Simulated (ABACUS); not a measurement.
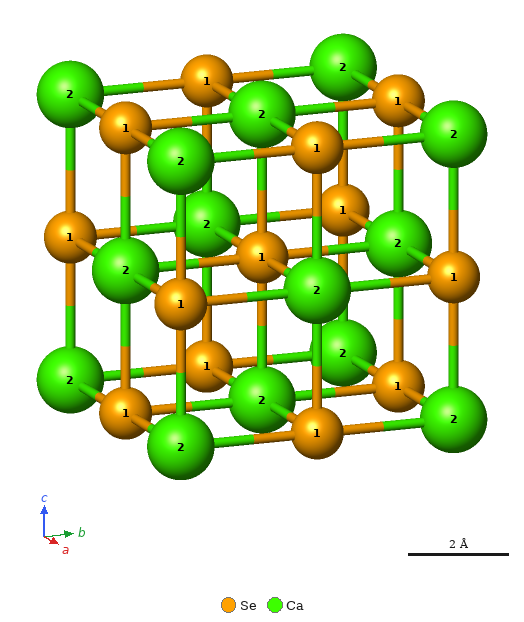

Fig. 1: The input geometry (ball-and-stick view of the cell 4 times as large as that of the calculation, set on its symmetry axes, seen slightly off an axis; atoms are numbered from 1 in the order of the input). An atom can appear more than once, as a periodic image.

# Band-structure run, with input and output: CaSe

System: CaSe (Fm-3m, 2 atoms in the cell).
Method: Kohn-Sham DFT of a periodic cell, r2SCAN, SG15 ONCV 1.2 PBE, no spin polarisation (ABACUS 3.10.1).

The structure derives from an entry of the Crystallography Open Database. It belongs to a series of runs on one base structure; here: bands on the converged density.

## Log
```
ABACUS v3.10.1

               Atomic-orbital Based Ab-initio Computation at UStc

 ------------------------------------------------------------------------------------

 READING GENERAL INFORMATION
                           global_out_dir = OUT.CaSe/
                           global_in_card = INPUT
                               pseudo_dir = ./
                              orbital_dir =
                                    DSIZE = 4
                                    GSIZE = 1

 READING UNITCELL INFORMATION
                                    ntype = 2
                  lattice constant (Bohr) = 1.88973
              lattice constant (Angstrom) = 1

 READING ATOM TYPE 1
                               atom label = Se
                      L=0, number of zeta = 1
                      L=1, number of zeta = 1
                      L=2, number of zeta = 1
             number of atom for this type = 1

 READING ATOM TYPE 2
                               atom label = Ca
                      L=0, number of zeta = 1
                      L=1, number of zeta = 1
                      L=2, number of zeta = 1
             number of atom for this type = 1

                        TOTAL ATOM NUMBER = 2
DIRECT COORDINATES
    atom                   x                   y                   z     mag                  vx                  vy                  vz
taud_Se1            0.5000000000        0.5000000000        0.5000000000  0.0000        0.0000000000        0.0000000000        0.0000000000
taud_Ca1            0.0000000000        0.0000000000        0.0000000000  0.0000        0.0000000000        0.0000000000        0.0000000000

                          Volume (Bohr^3) = 348.61
                             Volume (A^3) = 51.6586

 Lattice vectors: (Cartesian coordinate: in unit of a_0)
                   +0              +2.956              +2.956
               +2.956                  +0              +2.956
               +2.956              +2.956                  +0
 Reciprocal vectors: (Cartesian coordinate: in unit of 2 pi/a_0)
            -0.169147           +0.169147           +0.169147
            +0.169147           -0.169147           +0.169147
            +0.169147           +0.169147           -0.169147
 The esolver type has been set to : ksdft_pw

                PAO radial cut off (Bohr) = 7

 Read in pseudopotential file is Se_ONCV_PBE-1.2.upf
                     pseudopotential type = NC
          exchange-correlation functional = PBE
                 nonlocal core correction = 0
                        valence electrons = 6
                                     lmax = 2
                           number of zeta = 0
                     number of projectors = 6
                           L of projector = 0
                           L of projector = 0
                           L of projector = 1
                           L of projector = 1
                           L of projector = 2
                           L of projector = 2
 XC functional updated to : MGGA_X_R2SCAN+MGGA_C_R2SCAN
          exchange-correlation functional = MGGA_X_R2SCAN+MGGA_C_R2SCAN
                PAO radial cut off (Bohr) = 7

 Read in pseudopotential file is Ca_ONCV_PBE-1.2.upf
                     pseudopotential type = NC
          exchange-correlation functional = PBE
                 nonlocal core correction = 0
                        valence electrons = 10
                                     lmax = 2
                           number of zeta = 0
                     number of projectors = 6
                           L of projector = 0
                           L of projector = 0
                           L of projector = 1
                           L of projector = 1
                           L of projector = 2
                           L of projector = 2
 XC functional updated to : MGGA_X_R2SCAN+MGGA_C_R2SCAN
          exchange-correlation functional = MGGA_X_R2SCAN+MGGA_C_R2SCAN
     initial pseudo atomic orbital number = 0

 SETUP THE ELECTRONS NUMBER
            electron number of element Se = 6
      total electron number of element Se = 6
            electron number of element Ca = 10
      total electron number of element Ca = 10
            AUTOSET number of electrons:  = 16
                           occupied bands = 8
                                   NBANDS = 18
                                   NLOCAL = 18

%%%%%%%%%%%%%%%%%%%%%%%%%%%%%%%%%%%%%%%%%%%%%%%%%%%%%%%%%%%%%%%%%%%%%%%%%%%%%%%%%%%%%%%%%%%%%%%%%%%%%%%%%%
 Warning: the number of valence electrons in pseudopotential > 2 for Ca: [Ar] 4s2
 Pseudopotentials with additional electrons can yield (more) accurate outcomes, but may be less efficient.
 If you're confident that your chosen pseudopotential is appropriate, you can safely ignore this warning.
%%%%%%%%%%%%%%%%%%%%%%%%%%%%%%%%%%%%%%%%%%%%%%%%%%%%%%%%%%%%%%%%%%%%%%%%%%%%%%%%%%%%%%%%%%%%%%%%%%%%%%%%%%

 SETUP THE PLANE WAVE BASIS
 energy cutoff for charge/potential (unit:Ry) = 404
            fft grid for charge/potential = [ 54, 54, 54 ]
                        fft grid division = [ 1, 1, 1 ]
        big fft grid for charge/potential = [ 54, 54, 54 ]
                                     nbxx = 157464
                                     nrxx = 157464

 SETUP PLANE WAVES FOR CHARGE/POTENTIAL
                    number of plane waves = 47831
                         number of sticks = 1735

 PARALLEL PW FOR CHARGE/POTENTIAL
     PROC   COLUMNS(POT)             PW
        1           1735          47831
 --------------- sum -------------------
        1           1735          47831
                            number of |g| = 428
                                  max |g| = 36.4789
                                  min |g| = 0

----------- Double Check Mixing Parameters Begin ------------
mixing_type: broyden
mixing_beta: 0.7
mixing_gg0: 1
mixing_gg0_min: 0.1
mixing_ndim: 8
----------- Double Check Mixing Parameters End ------------

 SETUP K-POINTS
                                    nspin = 1
                                   nkstot = 102
K-POINTS DIRECT COORDINATES
 KPOINTS    DIRECT_X    DIRECT_Y    DIRECT_Z  WEIGHT
       1  0.00000000  0.00000000  0.00000000  1.0000
       2  0.05000000  0.00000000  0.05000000  1.0000
       3  0.10000000  0.00000000  0.10000000  1.0000
       4  0.15000000  0.00000000  0.15000000  1.0000
       5  0.20000000  0.00000000  0.20000000  1.0000
       6  0.25000000  0.00000000  0.25000000  1.0000
       7  0.30000000  0.00000000  0.30000000  1.0000
       8  0.35000000  0.00000000  0.35000000  1.0000
       9  0.40000000  0.00000000  0.40000000  1.0000
      10  0.45000000  0.00000000  0.45000000  1.0000
      11  0.50000000  0.00000000  0.50000000  1.0000
      12  0.50000000  0.02500000  0.52500000  1.0000
      13  0.50000000  0.05000000  0.55000000  1.0000
      14  0.50000000  0.07500000  0.57500000  1.0000
      15  0.50000000  0.10000000  0.60000000  1.0000
      16  0.50000000  0.12500000  0.62500000  1.0000
      17  0.50000000  0.15000000  0.65000000  1.0000
      18  0.50000000  0.17500000  0.67500000  1.0000
      19  0.50000000  0.20000000  0.70000000  1.0000
      20  0.50000000  0.22500000  0.72500000  1.0000
      21  0.50000000  0.25000000  0.75000000  1.0000
      22  0.48750000  0.26250000  0.75000000  1.0000
      23  0.47500000  0.27500000  0.75000000  1.0000
      24  0.46250000  0.28750000  0.75000000  1.0000
      25  0.45000000  0.30000000  0.75000000  1.0000
      26  0.43750000  0.31250000  0.75000000  1.0000
      27  0.42500000  0.32500000  0.75000000  1.0000
      28  0.41250000  0.33750000  0.75000000  1.0000
      29  0.40000000  0.35000000  0.75000000  1.0000
      30  0.38750000  0.36250000  0.75000000  1.0000
[... 72 further k points ...]

           k-point number in this process = 26
       minimum distributed K point number = 25

[... K-POINTS CARTESIAN COORDINATES: 26 rows ...]

[... K-POINTS DIRECT COORDINATES: 26 rows ...]

 SETUP PLANE WAVES FOR WAVE FUNCTIONS
     energy cutoff for wavefunc (unit:Ry) = 101
              fft grid for wave functions = [ 54, 54, 54 ]
                    number of plane waves = 7239
                         number of sticks = 499

 PARALLEL PW FOR WAVE FUNCTIONS
     PROC   COLUMNS(POT)             PW
        1            499           7239
 --------------- sum -------------------
        1            499           7239

 SETUP NONLOCAL PSEUDOPOTENTIALS IN PLANE WAVE BASIS
 Se non-local projectors:
 projector 1 L=0
 projector 2 L=0
 projector 3 L=1
 projector 4 L=1
 projector 5 L=2
 projector 6 L=2
 Ca non-local projectors:
 projector 1 L=0
 projector 2 L=0
 projector 3 L=1
 projector 4 L=1
 projector 5 L=2
 projector 6 L=2
      TOTAL NUMBER OF NONLOCAL PROJECTORS = 36

 Init Non-Local PseudoPotential table :
 Init Non-Local-Pseudopotential done.

                                     npwx = 6008

 -------------------------------------------
 NONSELF-CONSISTENT
 -------------------------------------------
                                 init_chg = file
 try to read charge from file
 Read in the charge density: OUT.CaSe//CaSe-CHARGE-DENSITY.restart
 try to read kinetic energy density from file
 Read in the kinetic energy density: OUT.CaSe//CaSe-TAU-DENSITY.restart

 PW ALGORITHM --------------- ION=   1  ELEC=   1--------------------------------

 k(1/102) Iter steps (avg)=16 threshold=1e-07

 k(2/102) Iter steps (avg)=18 threshold=1e-07

 k(3/102) Iter steps (avg)=19 threshold=1e-07

 k(4/102) Iter steps (avg)=15 threshold=1e-07
 k(5/102) Iter steps (avg)=14 threshold=1e-07
 k(6/102) Iter steps (avg)=14 threshold=1e-07
 k(7/102) Iter steps (avg)=14 threshold=1e-07
 k(8/102) Iter steps (avg)=13 threshold=1e-07
 k(9/102) Iter steps (avg)=14 threshold=1e-07
 k(10/102) Iter steps (avg)=15 threshold=1e-07
 k(11/102) Iter steps (avg)=17 threshold=1e-07
 k(12/102) Iter steps (avg)=17 threshold=1e-07
 k(13/102) Iter steps (avg)=17 threshold=1e-07
 k(14/102) Iter steps (avg)=18 threshold=1e-07
 k(15/102) Iter steps (avg)=17 threshold=1e-07
 k(16/102) Iter steps (avg)=18 threshold=1e-07
 k(17/102) Iter steps (avg)=19 threshold=1e-07
 k(18/102) Iter steps (avg)=20 threshold=1e-07
 k(19/102) Iter steps (avg)=21 threshold=1e-07
 k(20/102) Iter steps (avg)=22 threshold=1e-07

 k(21/102) Iter steps (avg)=20 threshold=1e-07
 k(22/102) Iter steps (avg)=21 threshold=1e-07
 k(23/102) Iter steps (avg)=19 threshold=1e-07
 k(24/102) Iter steps (avg)=19 threshold=1e-07
 k(25/102) Iter steps (avg)=18 threshold=1e-07
 k(26/102) Iter steps (avg)=17 threshold=1e-07
[... levels at 26 k points of this process ...]

 Density error is 0.00000000000
                          Error Threshold = 1.00000000000e-07
----------------------------------------------------------
     Energy           Rydberg                 eV
----------------------------------------------------------
 E_KohnSham     -93.0424677009       -1265.9077167127
 E_KS(sigma->0) -93.0424677009       -1265.9077167127
 E_Harris       -93.0424677009       -1265.9077167127
 E_band         -11.1895917977       -152.2422067424
 E_one_elec     -30.3795358408       -413.3347900299
 E_Hartree      19.4771541186        265.0002768368
 E_xc           -14.6226244753       -198.9510125777
 E_Ewald        -67.5174615034       -918.6221909419
 E_entropy(-TS) -0.0000000000        -0.0000000000
 E_descf        0.0000000000         0.0000000000
 E_exx          0.0000000000         0.0000000000
 E_Fermi        0.5212556213         7.0920465636
----------------------------------------------------------

 charge density convergence is achieved
 final etot is -1265.9077167 eV
 EFERMI = 7.0920465636 eV

 STATE ENERGY(eV) AND OCCUPATIONS    NSPIN == 1
 1/26 kpoint (Cartesian) = 0.0000 0.0000 0.0000 (5961 pws)
       1       -35.7452      0.0196078
       2       -15.7047      0.0196078
       3       -15.7047      0.0196078
       4       -15.7047      0.0196078
       5       -6.45961      0.0196078
       6        5.83755      0.0196078
       7        5.83755      0.0196078
       8        5.83755      0.0196078
       9        9.83644    2.85079e-26
      10        10.0959    1.58848e-28
      11        10.0959    1.58848e-28
      12        10.0959    1.58848e-28
      13        10.7386    4.15785e-34
      14        10.7386    4.15784e-34
      15        16.2780    3.19468e-82
      16        18.9530        0.00000
      17        18.9530        0.00000
      18        18.9530        0.00000

 2/26 kpoint (Cartesian) = 0.0000 0.016915 0.0000 (5969 pws)
       1       -35.7450      0.0196078
       2       -15.7074      0.0196078
       3       -15.7055      0.0196078
       4       -15.7055      0.0196078
       5       -6.43866      0.0196078
       6        5.62975      0.0196078
       7        5.79464      0.0196078
       8        5.79464      0.0196078
       9        9.99867    1.11116e-27
      10        10.0316    5.75447e-28
      11        10.1968    2.11469e-29
      12        10.1968    2.11469e-29
      13        10.7564    2.91167e-34
      14        10.9156    1.20708e-35
      15        16.3514    7.35611e-83
      16        18.7580        0.00000
      17        18.7580        0.00000
      18        19.0340        0.00000

 3/26 kpoint (Cartesian) = 0.0000 0.033829 0.0000 (5978 pws)
       1       -35.7444      0.0196078
       2       -15.7151      0.0196078
       3       -15.7078      0.0196078
       4       -15.7078      0.0196078
       5       -6.37919      0.0196078
       6        5.14710      0.0196078
       7        5.68041      0.0196078
       8        5.68041      0.0196078
       9        9.85532    1.95420e-26
      10        10.2645    5.45496e-30
      11        10.4790    7.47622e-32
      12        10.4790    7.47621e-32
      13        10.8087    1.02387e-34
      14        11.5207    6.69488e-41
      15        16.5401    1.68913e-84
      16        18.3311        0.00000
      17        18.3311        0.00000
      18        19.1410        0.00000

 4/26 kpoint (Cartesian) = 0.0000 0.050744 0.0000 (5998 pws)
       1       -35.7434      0.0196078
       2       -15.7264      0.0196078
       3       -15.7113      0.0196078
       4       -15.7113      0.0196078
       5       -6.29073      0.0196078
       6        4.59882      0.0196078
       7        5.52682      0.0196078
       8        5.52682      0.0196078
       9        9.60649    2.83276e-24
      10        10.4937    5.56846e-32
      11        10.8918    1.94249e-35
      12        10.8922    1.92688e-35
      13        10.8922    1.92687e-35
      14        12.4649    4.20932e-49
      15        16.7719    1.63659e-86
      16        17.8128        0.00000
      17        17.8769        0.00000
      18        17.8769        0.00000

 5/26 kpoint (Cartesian) = 0.0000 0.067659 0.0000 (5998 pws)
       1       -35.7422      0.0196078
       2       -15.7395      0.0196078
       3       -15.7158      0.0196078
       4       -15.7158      0.0196078
       5       -6.18729      0.0196078
       6        4.10404      0.0196078
       7        5.36463      0.0196078
       8        5.36463      0.0196078
       9        9.32723    7.54880e-22
      10        10.7289    5.04714e-34
      11        10.9997    2.24512e-36
      12        11.3706    1.34663e-39
      13        11.3706    1.34663e-39
      14        13.5449    1.75272e-58
      15        16.5396    1.70699e-84
      16        16.9834    2.38417e-88
      17        17.5132        0.00000
      18        17.5132        0.00000

 6/26 kpoint (Cartesian) = 0.0000 0.084574 0.0000 (5982 pws)
       1       -35.7409      0.0196078
       2       -15.7526      0.0196078
       3       -15.7208      0.0196078
       4       -15.7208      0.0196078
       5       -6.08442      0.0196078
       6        3.71681      0.0196078
       7        5.21485      0.0196078
       8        5.21485      0.0196078
       9        9.05132    1.88102e-19
      10        10.9849    3.01651e-36
      11        11.1237    1.87803e-37
      12        11.8387    1.15642e-43
      13        11.8387    1.15642e-43
      14        14.6137    9.12450e-68
      15        15.3649    2.72740e-74
      16        17.1489        0.00000
      17        17.3272        0.00000
      18        17.3272        0.00000

[... levels at 20 further k points ...]

 --------------------------------------------
 !FINAL_ETOT_IS -1265.907716712697 eV
 --------------------------------------------

 Output bands in file: OUT.CaSe/BANDS_1.dat
```

## Standard output
```
ABACUS v3.10.1

               Atomic-orbital Based Ab-initio Computation at UStc

 dft_functional readin is: MGGA_X_R2SCAN+MGGA_C_R2SCAN
 dft_functional in pseudopot file is: PBE
 Please make sure this is what you need
 dft_functional readin is: MGGA_X_R2SCAN+MGGA_C_R2SCAN
 dft_functional in pseudopot file is: PBE
 Please make sure this is what you need

%%%%%%%%%%%%%%%%%%%%%%%%%%%%%%%%%%%%%%%%%%%%%%%%%%%%%%%%%%%%%%%%%%%%%%%%%%%%%%%%%%%%%%%%%%%%%%%%%%%%%%%%%
 Warning: the number of valence electrons in pseudopotential > 2 for Ca: [Ar] 4s2
 Pseudopotentials with additional electrons can yield (more) accurate outcomes, but may be less efficient.
 If you're confident that your chosen pseudopotential is appropriate, you can safely ignore this warning.
%%%%%%%%%%%%%%%%%%%%%%%%%%%%%%%%%%%%%%%%%%%%%%%%%%%%%%%%%%%%%%%%%%%%%%%%%%%%%%%%%%%%%%%%%%%%%%%%%%%%%%%%%

 UNIFORM GRID DIM        : 54 * 54 * 54
 UNIFORM GRID DIM(BIG)   : 54 * 54 * 54
func,idMGGA_X_R2SCAN 497
func,idMGGA_C_R2SCAN 498
 ---------------------------------------------------------
 ---------------------------------------------------------
 SPIN    KPOINTS         PROCESSORS  THREADS
 1       102             4           4
 ---------------------------------------------------------
 Use plane wave basis
 ---------------------------------------------------------
 ELEMENT NATOM       XC
 Se      1
 Ca      1
 ---------------------------------------------------------
 Initial plane wave basis and FFT box
 ---------------------------------------------------------
 -------------------------------------------
 NONSELF-CONSISTENT :
 -------------------------------------------
 START CHARGE      : file
 ITER       ETOT/eV          EDIFF/eV         DRHO         DKIN     TIME/s
 DA1     -1.26590772e+03   0.00000000e+00   0.0000e+00   0.0000e+00  75.98
```

The run was set up as follows.

## Input
```
INPUT_PARAMETERS
suffix              CaSe
calculation         nscf
basis_type          pw
pseudo_dir          ./
symmetry            -1
dft_functional      MGGA_X_R2SCAN+MGGA_C_R2SCAN
ecutwfc             101.0
pseudo_rcut         7
nspin               1
nbands              18
ks_solver           dav
smearing_method     fd
smearing_sigma      0.00367493
scf_thr             1e-08
scf_nmax            100
mixing_type         broyden
mixing_beta         0.7
mixing_tau          1
init_chg            file
pw_diag_thr         1e-07
out_band            1
kpar                4
```

## File STRU
```
ATOMIC_SPECIES
Se 78.9710 Se_ONCV_PBE-1.2.upf
Ca 40.0780 Ca_ONCV_PBE-1.2.upf

LATTICE_CONSTANT
1.8897261246

LATTICE_VECTORS
0.0000000000 2.9560000000 2.9560000000
2.9560000000 0.0000000000 2.9560000000
2.9560000000 2.9560000000 0.0000000000

ATOMIC_POSITIONS
Direct

Se
0.0
1
0.5000000000 0.5000000000 0.5000000000 1 1 1

Ca
0.0
1
0.0000000000 0.0000000000 0.0000000000 1 1 1
```

## File KPT
```
K_POINTS
12
Line
0.00000000 0.00000000 0.00000000 10 // G
0.50000000 0.00000000 0.50000000 10 // X
0.50000000 0.25000000 0.75000000 10 // W
0.37500000 0.37500000 0.75000000 10 // K
0.00000000 0.00000000 0.00000000 10 // G
0.50000000 0.50000000 0.50000000 10 // L
0.62500000 0.25000000 0.62500000 10 // U
0.50000000 0.25000000 0.75000000 10 // W
0.50000000 0.50000000 0.50000000 10 // L
0.37500000 0.37500000 0.75000000 1 // K
0.62500000 0.25000000 0.62500000 10 // U
0.50000000 0.00000000 0.50000000 1 // X
```

Launch command:
```bash
OMP_NUM_THREADS=1 mpirun -np 4 abacus > log
```

## Key numbers

```tsv
quantity	value
outcome	converged
space group (tolerance 0.01 Å)	Fm-3m (225)
electrons treated	16
gap on the band path	2.48 eV
hardware	4 threads of AMD EPYC (Zen 3), 32 GiB of memory available, shared host
wall time	78 s (CPU time 5.1 min)
peak memory	0.64 GiB
```
